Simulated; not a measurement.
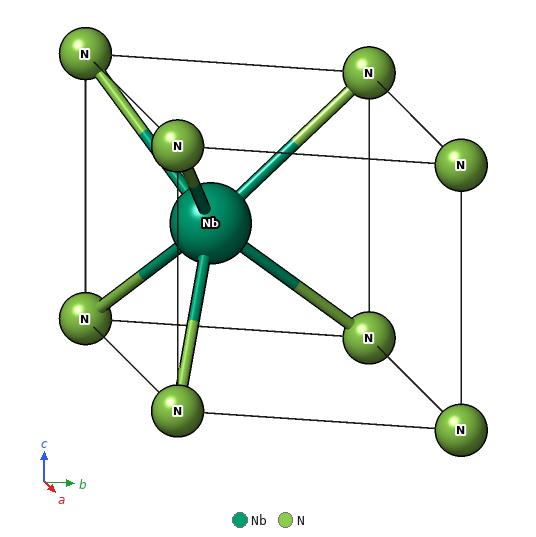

Ball-and-stick drawing of the structure, looking slightly off an axis. The edges of the simulation cell are marked.

Method used: DFT, PAW plane waves, PBE, spin-orbit. It ran with plane-wave cutoff 420 eV, the zone sampled with 7×7×7 points, Gaussian smearing of 0.26 eV, spinor wavefunctions.

**Predict the Bader charges.**

Nb +1.53 e; N -1.53 e.

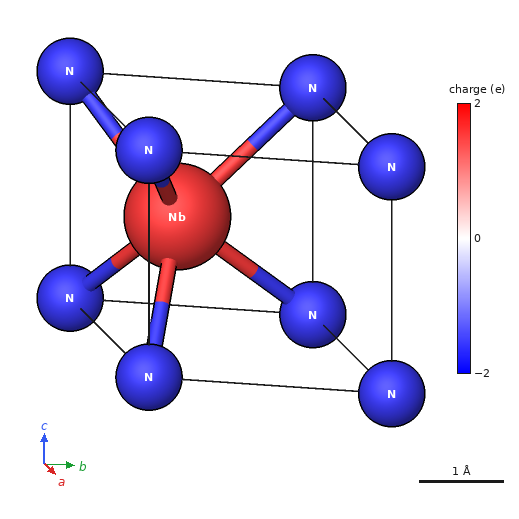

The atoms coloured by those charges.

The initial geometry was a structure as deposited in the Crystallography Open Database, scaled to 99.3 % of the listed volume. The geometry was optimised with DFT, PAW plane waves, PBE, spin-orbit.

The run behind this (2 atoms in its input) took 45 s (wall time) on 2 threads of Arm Neoverse V2. The host was shared with other jobs. The program was a development build.
